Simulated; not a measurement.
System: a (110) slab cut from TiAl (P4/mmm), ended by TiAl planes, 8 atoms in the cell. Starting structure of the relaxation:

```cif
data_structure
_symmetry_space_group_name_H-M 'P 1'
_symmetry_Int_Tables_number 1
_cell_length_a 3.9530
_cell_length_b 4.0387
_cell_length_c 22.9294
_cell_angle_alpha 90.000
_cell_angle_beta 90.000
_cell_angle_gamma 90.000
_cell_volume 366.07
loop_
_atom_site_label
_atom_site_type_symbol
_atom_site_fract_x
_atom_site_fract_y
_atom_site_fract_z
_atom_site_occupancy
Ti1 Ti 0.50000 0.00000 0.37070 1
Al1 Al 0.00000 0.50000 0.37070 1
Ti2 Ti 0.00000 0.00000 0.45690 1
Al2 Al 0.50000 0.50000 0.45690 1
Ti3 Ti 0.50000 0.00000 0.54310 1
Al3 Al 0.00000 0.50000 0.54310 1
Ti4 Ti 0.00000 0.00000 0.62930 1
Al4 Al 0.50000 0.50000 0.62930 1
```

Computed with an electronic-structure code: DFT PBEsol, scalar-relativistic, plane waves, PAW, no spin polarisation, 7×7×1 k mesh, 420 eV cutoff.

What does the potential across the slab give for the work function?

The work function is 4.12 eV on the top face and 4.09 eV on the bottom face. The two vacuum levels nearly agree, so the slab has next to no dipole along its normal. The outermost atoms are 5.9 Å apart, which leaves 17.0 Å of vacuum in a cell 22.9 Å high.

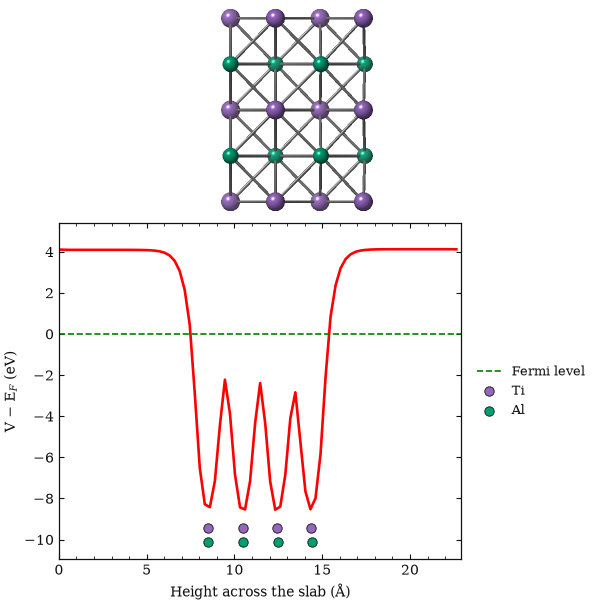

Plane-averaged electrostatic potential energy of an electron across the slab; circles at the bottom mark the heights of the atoms (positions after relaxation). The structure is drawn too.

A run of the PBEsol relaxation behind this (8 atoms in its input) needed 32 s (wall time) on one thread of AMD EPYC 9R45 (Zen 5), with a peak memory of 0.62 GiB. Launch command: `dft run input.yaml --threads 1 --pin off --max-ram 2560MiB --backend cpu --events-out ev --progress --plain --runs-dir out`. The host was shared, and the program was a development build.
